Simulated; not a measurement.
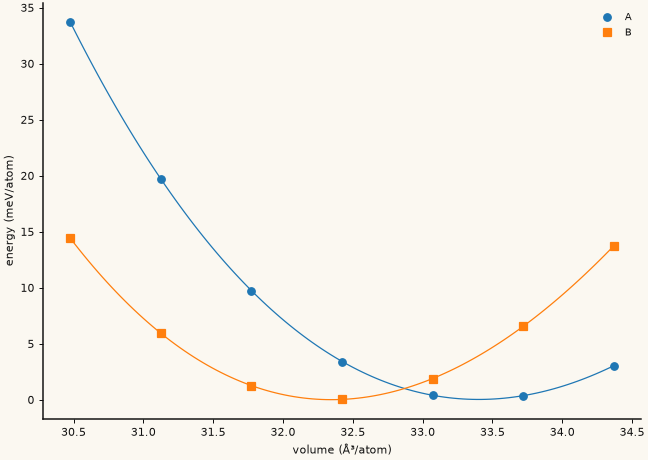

The figure compares two calculations of the energy against volume, each curve from its own zero. The first is for MgTe, space group P6_3mc (No. 186).

The cell holds 4 atoms.

Method: all-electron LAPW DFT, no spin polarisation; energies at scaled volumes of the given cell, shape and fractions fixed, counted from the fit's minimum, third-order Birch-Murnaghan fit. Level: LDA.

k mesh 7×7×4; occupations Fermi–Dirac; smearing width 0.05 eV; potentials all electron LAPW, scalar relativistic; program settings basis error eV/atom 0.002.

In the second, the level changes from LDA to PBEsol.

### Which of A and B is the second calculation, and what did the change do?

A. The equilibrium volume rises from 32.35 to 33.40 Å³/atom (+3.2 %) and the bulk modulus falls from 38.6 to 36.1 GPa (−6.5 %).

For both, limits of the calculation: the atomic fractions, and in a volume scan the shape, are frozen while scaling, which makes layered, chain and framework solids too stiff.

V0 and the bulk modulus come from third-order Birch–Murnaghan fits.

Wall-clock times with 4 atoms in the input: LDA equation of state, 2.3 min; PBEsol equation of state, 2.3 min. They ran on 2 threads of Arm Neoverse V1. Each time covers all that its run computed. The hosts were shared, and the program was a development build.
